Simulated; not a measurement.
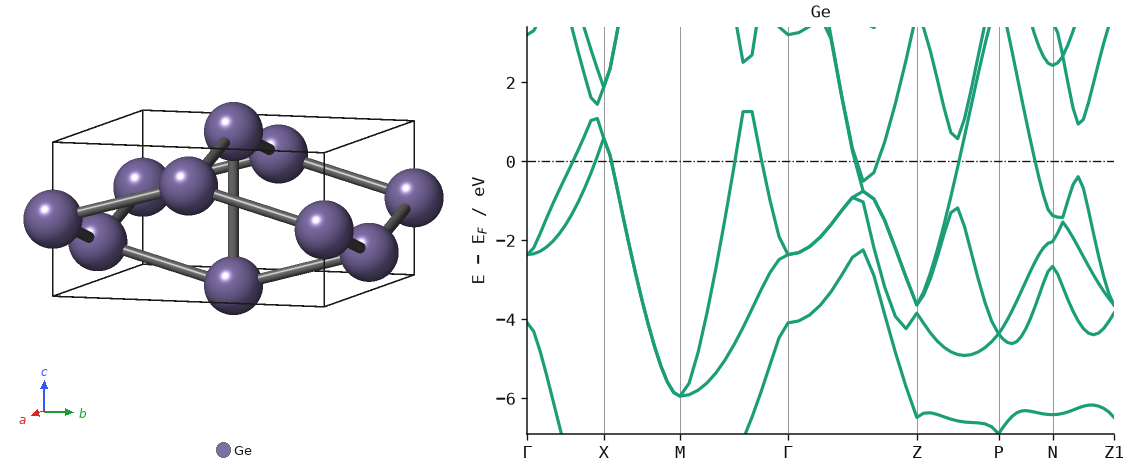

Band structure, beside the structure. Energies are counted from the Fermi level. The path runs straight from each named point to the next.

System: Ge, space group I4_1/amd (No. 141), 2 atoms in the primitive cell; a = 5.149 Å, c = 2.795 Å (tetragonal axes).

Computed with an electronic-structure code: PBEsol, all-electron LAPW, no spin polarisation, no spin-orbit coupling, 11×11×11 k mesh, Fermi-Dirac smearing of 0.05 eV.

Q: Metal, semiconductor or insulator?

A: A metal: bands cross the Fermi level along this path.

This isn't the form of Ge at room conditions, which is diamond. Bands are joined in order of energy, so crossings between the computed points show as kinks or gaps. In reduced coordinates of the cell that was run, X is (0, 0, 0.5), M is (−0.5, 0.5, 0.5), Z is (0.324, 0.324, −0.324), P is (0.25, 0.25, 0.25), N is (0, 0.5, 0) and Z1 is (−0.324, 0.676, 0.324).

The PBEsol band structure behind this (2 atoms in its input) took 32 s on one thread of Arm Neoverse V1, with a peak memory of 0.41 GiB. The host was shared with other jobs. The program was a development build.
